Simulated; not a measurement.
**Single-point calculation of Ge**

- system: Ge (2 atoms in the cell)
- method: DFT r2SCAN, scalar-relativistic, plane waves, PAW, no spin polarisation

The structure derives from a Materials Project entry. Figures and captions count atoms from 1; the log counts them from 0 in places.

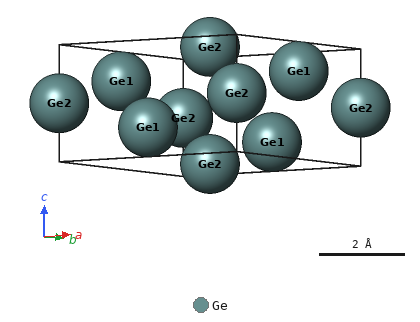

Fig. 1: The structure (spheres-only view of the cell 2 times as large as that of the calculation, set on its symmetry axes, seen at an oblique angle; atoms are numbered from 1 in the order of the input). An atom can appear more than once, as a periodic image.

Key numbers

- outcome: converged
- space group (tolerance 0.01 Å): I4₁/amd (141)
- electrons treated: 28
- free energy: −8605.0874 eV
- Fermi energy: 11.075 eV
- gap on the k-point mesh: none (metallic)
- pressure: 0.61 GPa
- largest force (length of the vector): under 0.001 eV/Å
- hardware: 1 thread of Arm Neoverse V1, 24 GiB of memory available, shared host
- wall time: 74 s
- peak memory: 0.76 GiB

Input
```yaml
crystal:
  lattice:
    - [-2.574489719, 2.574489719, 1.3974126432]
    - [2.574489719, -2.574489719, 1.3974126432]
    - [2.574489719, 2.574489719, -1.3974126432]
  atoms:
    - { symbol: Ge, position: [0.25, 0.75, 0.5] }
    - { symbol: Ge, position: [0.5, 0.5, 0.0] }
basis:
  ecutwfc: 500
kpoints:
  mp_grid: { grid: [20, 20, 20] }
hamiltonian:
  xc: r2scan
scf:
  occupations: { method: gaussian, width: 0.15 }
output:
  forces: true
  stress: true
  eigenvalues: true
  write_density: true
  write_potential: true
  elf: true
  volumetric_format: npy
```

Launch command:
```bash
dft run input.yaml --threads 1 --pin off --max-ram 2560MiB --backend cpu --events-out ev --progress --plain --runs-dir out
```

Log
```
Engine: dft, aarch64-unknown-linux-gnu
Pseudopotentials: kind: paw
Pseudopotential: Ge, paw, valence charge 14, recommended cutoff 500 eV (meta_gga), Ge.paw
Functional definition: r2SCAN
  parameter k0 = 0.174
  parameter k1 = 0.065
  parameter a1 = 4.9479
  exchange = r2scan_x(k0 = k0, k1 = k1, a1 = a1)
  correlation = r2scan_c
Crystal: 2 atoms, lattice volume = 37.048 Å³
Basis set: ecut = 500 eV, 909 PW (Γ), exchange–correlation on 120×120×120 points (64 copies of the dense FFT grid, shifted against one another)
Bands: 18, of which v1, the nominal top of the filled ones, is band 14 counted from 1 (13 counted from 0)
Symmetry: 16 space group operations
Space group: I41/amd (ITA 141), of the structure as read, at distance tolerance 3.3e-5 Å
k-points: 641 of 8000
Non-local potential: Ge, projectors of the file, l = 0: 2, l = 1: 2, l = 2: 3, l = 3: 1
PAW form: soft (Blöchl's): semilocal exchange-correlation on the pseudo side does not see the compensation charge
PAW frozen core: Ge, regenerated for the run's functional (the file was generated under x = pbe(κ = 0.804, μ = 0.2195149727645171), c = pbe(β = 0.06672455060314922))
PAW one-centre angular grid: Ge, 590 points (default); XC on 160 Gauss nodes
Initial density: superposition of atomic densities (neutral atoms: chi_scale 0, normalization atom), corrected by the library's trained network
Initial wavefunctions: pseudopotential atomic-orbital guess
Functional: x = r2scan, c = r2scan; τ floored in thin density (d = 2e-4 eV/Å³)
SCF iter   1: F=—  HF=-8605.059609 eV  |F-HF|=—  |Δ(HF+E_count)|=         —  Δρ=7.05e-3  dr2=5.80e-3  dr2_τ=1.82e-3  ethr=1.77e-3  ⟨swp⟩=5.1  Hψ=47495  notcnv=0
preconditioner: auto → Kerker (q_TF=auto, 2.604 Å⁻¹)  [metal: Δε(μ)=0.018 eV  Ē_g=24.530 eV  σ=0.150 eV  W_gap=0.07  n_scr=16 (ndim 8)  ℏωp=32.3 eV  f_vac=0.000  D(μ)=0.70/eV (n_scr^D=4)]
SCF iter   2: F=—  HF=-8605.086332 eV  |F-HF|=—  |Δ(HF+E_count)|=   2.67e-2  Δρ=2.64e-3  dr2=1.19e-3  dr2_τ=2.28e-5  ethr=2.07e-5  ⟨swp⟩=2.0  Hψ=28016  notcnv=0  defer=64
SCF iter   3: F=—  HF=-8605.086971 eV  |F-HF|=—  |Δ(HF+E_count)|=   6.39e-4  Δρ=1.73e-3  dr2=6.09e-4  dr2_τ=7.19e-6  ethr=4.24e-6  ⟨swp⟩=1.0  Hψ=11460  notcnv=0  defer=64
SCF iter   4: F=—  HF=-8605.087301 eV  |F-HF|=—  |Δ(HF+E_count)|=   3.30e-4  Δρ=6.82e-4  dr2=1.10e-4  dr2_τ=1.32e-6  ethr=2.17e-6  ⟨swp⟩=1.9  Hψ=12588  notcnv=0  defer=64
SCF iter   5: F=—  HF=-8605.087360 eV  |F-HF|=—  |Δ(HF+E_count)|=   5.84e-5  Δρ=1.36e-4  dr2=4.99e-6  dr2_τ=4.00e-8  ethr=3.92e-7  ⟨swp⟩=2.0  Hψ=14033  notcnv=0  defer=64
SCF iter   6: F=—  HF=-8605.087361 eV  |F-HF|=—  |Δ(HF+E_count)|=   1.84e-6  Δρ=1.32e-5  dr2=6.92e-8  dr2_τ=4.41e-10  ethr=3.57e-10  ⟨swp⟩=6.3  Hψ=66899  notcnv=0
SCF iter   7: F=-8605.087361 eV  HF=-8605.087361 eV  |F-HF|=2.96e-10  |Δ(HF+E_count)|=   1.32e-8  Δρ=1.51e-6  dr2=7.66e-10  dr2_τ=1.36e-11  ethr=2.47e-10  ⟨swp⟩=4.8  Hψ=56591  notcnv=0
SCF 1 converged in 7 iterations: F = -8605.087361 eV  dr2 = 7.66e-10
  greatest PAW one-centre occupation: 0.998 electrons in one spin orbital (limit 2), on the Ge atom at site 1 (counted from 0), in its partial waves of l = 2
SCF converged after 7 iterations
Free energy (F): -8605.087361 eV
Harris-Foulkes:  -8605.087361 eV  (|F-HF|=2.96e-10)
Internal energy: -8605.079548 eV  (E = F + TS)
E sigma→0 (E₀):  -8605.083455 eV
Entropy (-TS):   -0.007814 eV (-3.907 meV/atom)
Fermi energy:    11.075496 eV
--- Per-component energies (eV) ---
  E_band       = -240.468533
  E_kinetic    = 221.267773
  E_local      = -4291.986836  (includes V_loc(G=0)·N_el)
  E_nonlocal   = 835.941527
  E_hartree    = 1882.978179
  E_xc         = -138.350295
  E_vxc        = -136.230507  (∫ρ·V_xc dr)
  E_paw        = -4063.955647  (= ΣΔE_a)
  E_vpaw       = -643.181739  (= ΣTr[D̂ρ^β])
  E_aug_tail   = 0.000033  (compensation charges beyond the density's cutoff)
  E_vtau       = 7.766031  (kinetic-family band-sum trace: ∫τ·v_τ [+ j·A + Jᵃ·Aᵃ] dr)
  E_ewald      = -3048.802751
  E_core_change = -2.171532  (= ΣΔE_core)
  E_smearing   = -0.007814  (= −TS)
  E_closure    = 0.000000  (closes the sum)
  Σ components = -8605.087361   (vs F -8605.087361, Δ=0.00e0)
--- Forces (eV/Å), atoms counted from 1 ---
  atom   1  Ge     0.00000000     0.00000000     0.00000000
  atom   2  Ge    -0.00000000     0.00000000     0.00000000
  max |Σ_I F_I| component: 2.78e-17 eV/Å
--- Stress (GPa, compression-positive) ---
        0.148947       0.000000      -0.000000
        0.000000       0.148947      -0.000000
       -0.000000       0.000000       1.532497
  P = ⅓ Tr σ = 0.6101 GPa (6.101 kbar)
--- Band table (eV; the first three rows and the last of 641) ---
  k-point 0: bands = ["-14.3556", "-14.3086", "-14.2759", "-14.2726", "-14.1598", "-14.1598", "-14.1537", "-14.1537", "-14.0853", "-14.0182", "-2.8604", "6.9568", "8.5373", "8.5373", "14.8224", "19.0625", "19.0625", "19.6546"]
  k-point 1: bands = ["-14.3541", "-14.3089", "-14.2768", "-14.2714", "-14.1604", "-14.1590", "-14.1533", "-14.1532", "-14.0862", "-14.0197", "-2.8314", "6.6046", "8.5693", "8.8275", "14.9669", "18.6029", "18.9061", "19.8510"]
  k-point 2: bands = ["-14.3499", "-14.3097", "-14.2792", "-14.2675", "-14.1623", "-14.1570", "-14.1522", "-14.1516", "-14.0888", "-14.0241", "-2.7443", "5.8963", "8.6650", "9.3564", "15.3935", "17.8255", "18.4849", "19.7736"]
  k-point 640: bands = ["-14.3149", "-14.3149", "-14.1818", "-14.1818", "-14.1619", "-14.1619", "-14.1573", "-14.1573", "-14.1504", "-14.1504", "1.7952", "1.7952", "4.9103", "4.9103", "17.6100", "17.6100", "22.7157", "22.7157"]
```

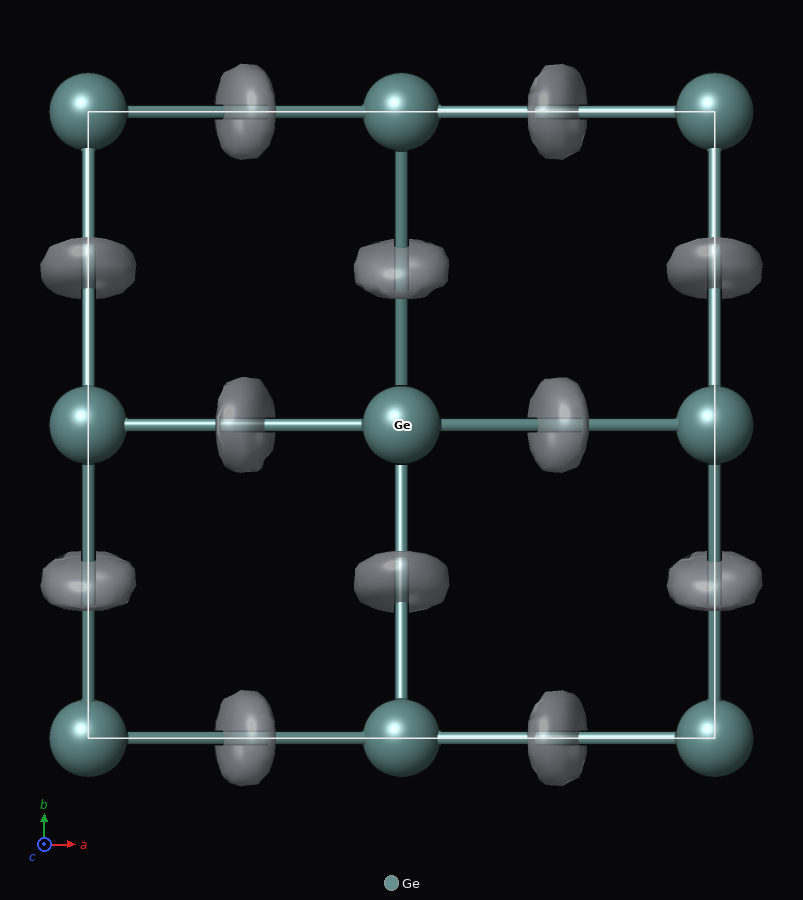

Fig. 2: Isosurface of the electron localisation function at 0.6 (grey), seen along the c axis. Only the valence region is drawn (cores and ρ < 0.01 e/Å³ removed). Sticks mark near contacts. The outline is the cell set on symmetry axes. Profiles from the grid: Ge–Ge (2.67 Å): the ELF peaks at about 0.65 between the atoms. The plotted fields are those of the smooth pseudo-waves, so they aren't physical inside the PAW spheres.

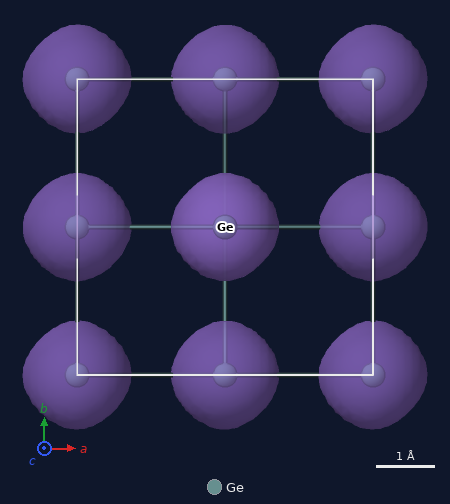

Fig. 3: Isosurface of the valence electron density at 0.5 e/Å³ (purple), seen along the c axis. Sticks mark near contacts. The outline is the cell set on symmetry axes. At this value the density breaks into separate islands; it holds about 75 % of the electrons treated as valence (semicore included). It is pinched off along the Ge–Ge (2.67 Å) and Ge–Ge (2.79 Å) contacts. On the grid the lowest density along these lines, outside the cores, is 0.34 e/Å³ (Ge–Ge, 2.67 Å) and 0.26 e/Å³ (Ge–Ge, 2.79 Å).

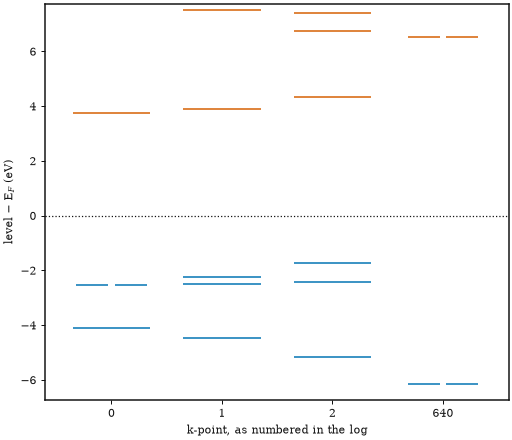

Fig. 4: Kohn–Sham levels near the Fermi level (dotted) at the few k-points that the log prints; levels within 0.02 eV of each other stand side by side. The system is metallic on the full mesh.
